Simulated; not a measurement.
# Single-point calculation of PtTe2

- system: PtTe2 (P-3m1, 3 atoms in the cell)
- method: DFT PBE, scalar-relativistic, plane waves, PAW, no spin polarisation

The structure derives from an entry of the Crystallography Open Database. It belongs to a series of runs on one base structure; here: bands on a fine mesh, Fermi surface. Figures and captions count atoms from 1; the log counts them from 0 in places.

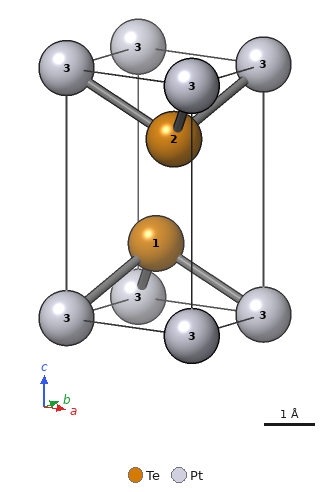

The input geometry (ball-and-stick view of the cell of the calculation, seen slightly off an axis; atoms are numbered from 1 in the order of the input). Near neighbours in the crystal (not all of them lie inside the picture): Te has 3 Pt at 2.71 Å; Pt has 6 Te at 2.71 Å.

## Input
```yaml
crystal:
  lattice:
    - [4.0540838131, 0.0, 0.0]
    - [-2.0270419065, 3.5109395713, 0.0]
    - [0.0, 0.0, 5.1196309014]
  atoms:
    - { symbol: Te, position: [0.3333333333, 0.6666666667, 0.265448472] }
    - { symbol: Te, position: [0.6666666667, 0.3333333333, 0.734551528] }
    - { symbol: Pt, position: [0.0, 0.0, 0.0] }
basis:
  ecutwfc: 420
  ecutrho_ratio: 4
kpoints:
  mp_grid: { grid: [10, 10, 8] }
hamiltonian:
  xc: pbe
scf:
  occupations: { method: gaussian, width: 0.05 }
output:
  forces: true
  stress: true
  eigenvalues: true
  eigenstates:
    nscf_kmesh: { grid: [18, 18, 12] }
    de_dk: true
    e_range: [-2.5, 2.5]
  write_density: true
  write_potential: true
  elf: true
  volumetric_format: npy
```

Hardware: 4 threads of Intel Xeon @ 2.50GHz (Skylake/Cascade Lake), 32 GiB of memory available, shared host.

Command:
```bash
dft run input.yaml --threads 4 --pin off --max-ram 9216MiB --backend cpu --events-out ev --progress --plain --runs-dir out
```

## Output
```
Engine: dft, x86_64-unknown-linux-gnu
Pseudopotentials: kind: paw
Pseudopotential: Te, paw, valence charge 16, recommended cutoff 420 eV (normal), Te.paw
Pseudopotential: Pt, paw, valence charge 18, recommended cutoff 420 eV (normal), Pt.paw
Functional definition: PBE
  parameter kappa = 0.804
  parameter beta = 0.06672455060314922
  exchange = pbe_x(kappa = kappa, mu = beta*pi^2/3)
  correlation = pbe_c(beta = beta)
Crystal: 3 atoms, lattice volume = 72.871 Å³
Basis set: ecut = 420 eV, 1409 PW (Γ), exchange–correlation on 60×60×72 points (8 copies of the dense FFT grid, shifted against one another)
Bands: 30, of which v1, the nominal top of the filled ones, is band 25 counted from 1 (24 counted from 0)
Symmetry: 12 space group operations
Space group: P-3m1 (ITA 164), of the structure as read, at distance tolerance 4.2e-5 Å
k-points: 94 of 800
Non-local potential: Te, projectors of the file, l = 0: 2, l = 1: 2, l = 2: 2, l = 3: 2
Non-local potential: Pt, projectors of the file, l = 0: 3, l = 1: 2, l = 2: 2, l = 3: 1
PAW form: soft (Blöchl's): semilocal exchange-correlation on the pseudo side does not see the compensation charge
PAW one-centre angular grid: Te, 590 points (default); XC on 64 Gauss nodes
PAW one-centre angular grid: Pt, 590 points (default); XC on 64 Gauss nodes
Initial density: superposition of atomic densities (neutral atoms: chi_scale 0, normalization atom), corrected by the library's trained network
Initial wavefunctions: pseudopotential atomic-orbital guess
Functional: x = pbe(κ = 0.804, μ = 0.2195149727645171), c = pbe(β = 0.06672455060314922)
SCF iter   1: F=—  HF=-26484.049182 eV  |F-HF|=—  |Δ(HF+E_count)|=         —  Δρ=3.08e-3  dr2=6.87e-3  ethr=1.77e-3  ⟨swp⟩=6.4  Hψ=12255  notcnv=0
preconditioner: auto → LDOS  [metal: Δε(μ)=0.025 eV  Ē_g=8.949 eV  σ=0.050 eV  W_gap=0.28  n_scr=22 (ndim 8)  ℏωp=20.4 eV  f_vac=0.010  D(μ)=2.13/eV (n_scr^D=20)  β→1.0]
SCF iter   2: F=—  HF=-26484.049358 eV  |F-HF|=—  |Δ(HF+E_count)|=   1.76e-4  Δρ=1.49e-3  dr2=2.94e-3  ethr=1.37e-5  ⟨swp⟩=2.0  Hψ=5952  notcnv=0  defer=81
preconditioner: auto → Kerker (q_TF=auto, 2.562 Å⁻¹)  [metal: Δε(μ)=0.034 eV  Ē_g=8.949 eV  σ=0.050 eV  W_gap=0.37  n_scr=22 (ndim 8)  ℏωp=20.4 eV  f_vac=0.009  D(μ)=2.06/eV (n_scr^D=20)  β→0.5]
SCF iter   3: F=—  HF=-26484.048488 eV  |F-HF|=—  |Δ(HF+E_count)|=   8.70e-4  Δρ=4.52e-4  dr2=9.24e-5  ethr=5.87e-6  ⟨swp⟩=2.0  Hψ=4707  notcnv=0  defer=81
SCF iter   4: F=—  HF=-26484.048534 eV  |F-HF|=—  |Δ(HF+E_count)|=   4.61e-5  Δρ=1.93e-4  dr2=1.51e-5  ethr=1.85e-7  ⟨swp⟩=3.0  Hψ=5052  notcnv=0  defer=81
SCF iter   5: F=—  HF=-26484.048550 eV  |F-HF|=—  |Δ(HF+E_count)|=   1.59e-5  Δρ=3.24e-5  dr2=1.02e-6  ethr=3.02e-8  ⟨swp⟩=2.0  Hψ=3772  notcnv=0  defer=81
SCF iter   6: F=—  HF=-26484.048553 eV  |F-HF|=—  |Δ(HF+E_count)|=   3.52e-6  Δρ=8.93e-6  dr2=1.04e-7  ethr=2.04e-9  ⟨swp⟩=2.0  Hψ=3766  notcnv=0  defer=81
SCF iter   7: F=—  HF=-26484.048554 eV  |F-HF|=—  |Δ(HF+E_count)|=   5.64e-8  Δρ=3.83e-6  dr2=1.90e-8  ethr=2.09e-10  ⟨swp⟩=2.0  Hψ=3792  notcnv=0  defer=81
SCF iter   8: F=—  HF=-26484.048554 eV  |F-HF|=—  |Δ(HF+E_count)|=   5.76e-9  Δρ=1.22e-6  dr2=1.66e-9  ethr=3.80e-11  ⟨swp⟩=2.8  Hψ=4630  notcnv=0  defer=81
SCF iter   9: F=—  HF=-26484.048554 eV  |F-HF|=—  |Δ(HF+E_count)|=  1.49e-10  Δρ=3.82e-7  dr2=1.53e-10  ethr=3.33e-12  ⟨swp⟩=2.4  Hψ=4257  notcnv=0  defer=81
SCF iter  10: F=—  HF=-26484.048554 eV  |F-HF|=—  |Δ(HF+E_count)|=  6.18e-11  Δρ=1.27e-7  dr2=1.44e-11  ethr=1.00e-12  ⟨swp⟩=1.0  Hψ=2748  notcnv=0  defer=81
SCF iter  11: F=-26484.048554 eV  HF=-26484.048554 eV  |F-HF|=0.00e0  |Δ(HF+E_count)|=  1.46e-11  Δρ=5.81e-8  dr2=3.26e-12  ethr=1.00e-12  ⟨swp⟩=9.6  Hψ=13879  notcnv=0
SCF 1 converged in 11 iterations: F = -26484.048554 eV  dr2 = 3.26e-12
  greatest PAW one-centre occupation: 1.000 electrons in one spin orbital (limit 2), on the Pt atom at site 2 (counted from 0), in its partial waves of l = 0
```

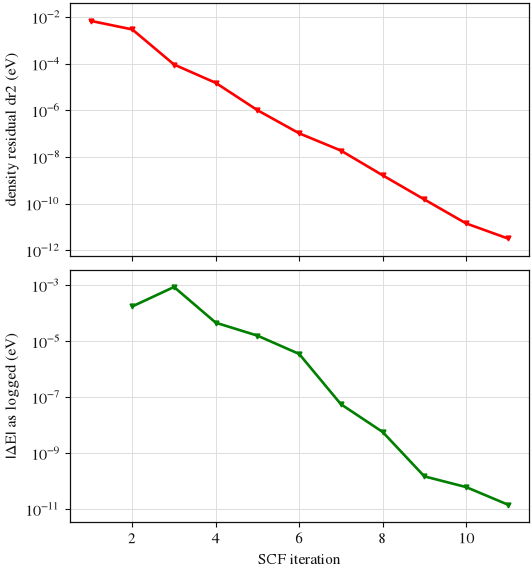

Convergence of the self-consistent field: density residual dr2 and size of the energy change against the SCF iteration. The residual falls at every step.

```
NSCF: frozen V_eff on 394 k-points
SCF converged after 11 iterations
Free energy (F): -26484.048554 eV
Harris-Foulkes:  -26484.048554 eV  (|F-HF|=0.00e0)
Internal energy: -26484.045956 eV  (E = F + TS)
E sigma→0 (E₀):  -26484.047255 eV
Entropy (-TS):   -0.002598 eV (-0.866 meV/atom)
Fermi energy:    13.874171 eV
--- Per-component energies (eV) ---
  E_band       = -691.216458
  E_kinetic    = 1001.452825
  E_local      = -4378.325076  (includes V_loc(G=0)·N_el)
  E_nonlocal   = -421.377955
  E_hartree    = 2334.893817
  E_xc         = -511.906924
  E_vxc        = -513.263278  (∫ρ·V_xc dr)
  E_paw        = -18779.286831  (= ΣΔE_a)
  E_vpaw       = -1049.490561  (= ΣTr[D̂ρ^β])
  E_aug_tail   = -0.000143  (compensation charges beyond the density's cutoff)
  E_ewald      = -5729.495669
  E_smearing   = -0.002598  (= −TS)
  E_closure    = -0.000000  (closes the sum)
  Σ components = -26484.048554   (vs F -26484.048554, Δ=0.00e0)
--- Forces (eV/Å), atoms counted from 1 ---
  atom   1  Te    -0.00000000    -0.00000000    -0.01270905
  atom   2  Te     0.00000000     0.00000000     0.01270905
  atom   3  Pt     0.00000000     0.00000000     0.00000000
  max |Σ_I F_I| component: 1.73e-18 eV/Å
--- Stress (GPa, compression-positive) ---
        3.609644      -0.000000      -0.000000
       -0.000000       3.609644      -0.000000
       -0.000000      -0.000000       3.516895
  P = ⅓ Tr σ = 3.5787 GPa (35.787 kbar)
--- Band table (eV; the first three rows and the last of 94) ---
  k-point 0: bands = ["-85.1693", "-39.4298", "-39.4298", "-39.3459", "-23.6817", "-23.6817", "-23.6697", "-23.6632", "-23.6598", "-23.6598", "-23.6591", "-23.6591", "-23.6523", "-23.6523", "-0.1522", "3.4003", "7.1741", "8.2567", "8.2567", "10.2075", "10.2075", "11.2504", "13.4127", "13.4127", "14.7097", "14.7097", "15.4804", "16.5305", "18.0899", "19.8841"]
  k-point 1: bands = ["-85.1693", "-39.4298", "-39.4298", "-39.3459", "-23.6811", "-23.6811", "-23.6696", "-23.6633", "-23.6617", "-23.6617", "-23.6577", "-23.6577", "-23.6525", "-23.6525", "-0.0729", "3.1143", "7.5211", "8.2731", "8.2731", "10.2002", "10.2002", "11.2700", "13.2386", "13.2386", "14.9421", "14.9421", "15.0242", "16.6572", "18.4368", "19.7788"]
  k-point 2: bands = ["-85.1693", "-39.4298", "-39.4298", "-39.3459", "-23.6794", "-23.6794", "-23.6694", "-23.6641", "-23.6641", "-23.6634", "-23.6566", "-23.6566", "-23.6529", "-23.6529", "0.1617", "2.4834", "8.3073", "8.3138", "8.3138", "10.1841", "10.1841", "11.3331", "12.9257", "12.9257", "14.0698", "15.4250", "15.4250", "17.0794", "19.0385", "19.4872"]
  k-point 93: bands = ["-85.1692", "-39.4321", "-39.4316", "-39.3457", "-23.6749", "-23.6745", "-23.6727", "-23.6622", "-23.6592", "-23.6587", "-23.6578", "-23.6575", "-23.6566", "-23.6564", "2.1208", "2.2392", "7.6034", "7.7934", "8.4575", "9.4526", "9.8896", "10.2710", "10.4894", "11.1526", "11.3464", "16.4310", "16.4554", "19.5302", "20.2778", "20.9208"]
--- Fermi surface from the table of eigenstates, both spin states counted (twice the sheets' area in a run without spin) ---
  How far the three rows differ hints at the mesh's error and does not bound it.
  reading                E - E_F (eV)   area (Å⁻²)  resistivity times mean free path along x, y, z (Ω·m²), under one mean free path over the surface
  by tetrahedra                0.0360       18.049  1.6749e-15  1.6749e-15  1.7328e-15
  by the states' slopes  not read: the table lacks a row of a band that the level cuts (widen output.eigenstates.e_range, raise output.eigenstates.top_band)
  on every second point        0.0801       13.216  2.3887e-15  2.3887e-15  2.1758e-15
```

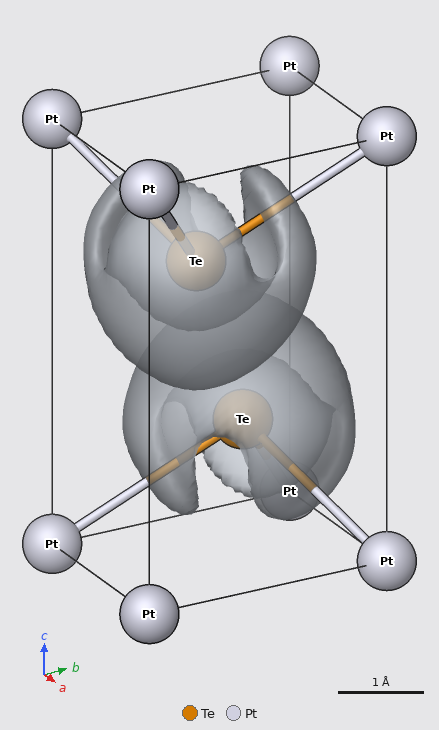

Isosurface of the ELF at 0.5 (grey), seen slightly off an axis. Only the valence region is drawn (cores and ρ < 0.01 e/Å³ removed). Sticks mark near contacts. The outline is the cell set on symmetry axes. Along the contacts the grid gives the following. Te–Pt (2.71 Å): the ELF is about 0.50 at the midpoint. In a PAW calculation such maps are meaningful between the atoms, not at the nuclei.

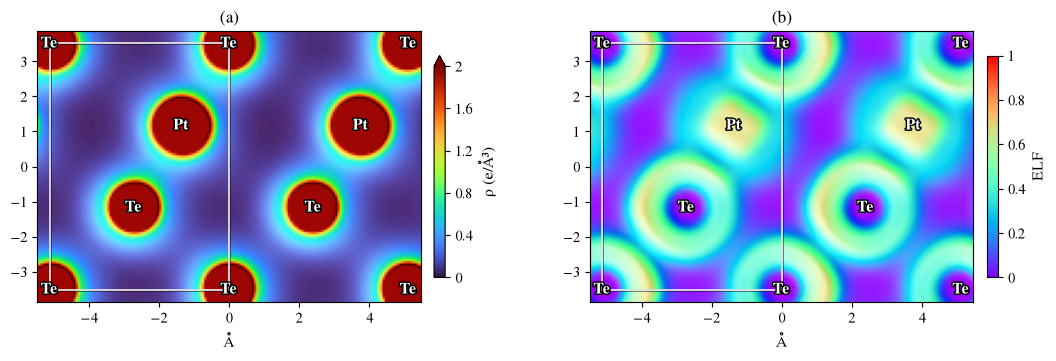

(a) valence electron density; (b) electron localisation function on the (110) plane of the conventional cell. Atoms in the plane: Te and Pt. Te–Pt (2.71 Å): the density is about 0.48 e/Å³ at the midpoint; the ELF is about 0.50 at the midpoint. Away from the nuclei the density in this plane falls to 0.02 e/Å³ at its lowest. The strong features right at Pt lie inside the PAW spheres (semicore, d or f shells) and say nothing about bonding.

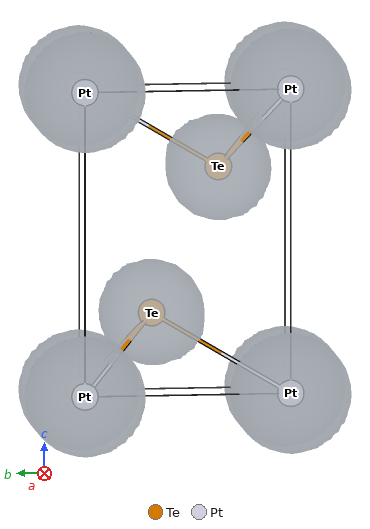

Isosurface of the valence electron density at 0.8 e/Å³ (grey), seen at an oblique angle. Sticks mark near contacts. The outline is the cell set on symmetry axes. At this value the density breaks into separate islands; it holds about 70 % of the electrons treated as valence (semicore included). It is pinched off along the Te–Pt (2.71 Å) contacts. On the grid the lowest density along these lines, outside the cores, is 0.48 e/Å³ (Te–Pt, 2.71 Å).

## Summary

```json
{"quantity": "outcome", "value": "converged"}
{"quantity": "space group (tolerance 0.01 Å)", "value": "P-3m1 (164)"}
{"quantity": "electrons treated", "value": "50"}
{"quantity": "free energy", "value": "−26484.0486 eV"}
{"quantity": "Fermi energy", "value": "13.874 eV"}
{"quantity": "gap on the k-point mesh", "value": "none (metallic)"}
{"quantity": "pressure", "value": "3.58 GPa"}
{"quantity": "largest force (length of the vector)", "value": "0.013 eV/Å"}
{"quantity": "wall time", "value": "14 s (CPU time 49 s)"}
{"quantity": "peak memory", "value": "0.79 GiB"}
```

## Remarks

Spin–orbit coupling is left out, which matters for Pt.
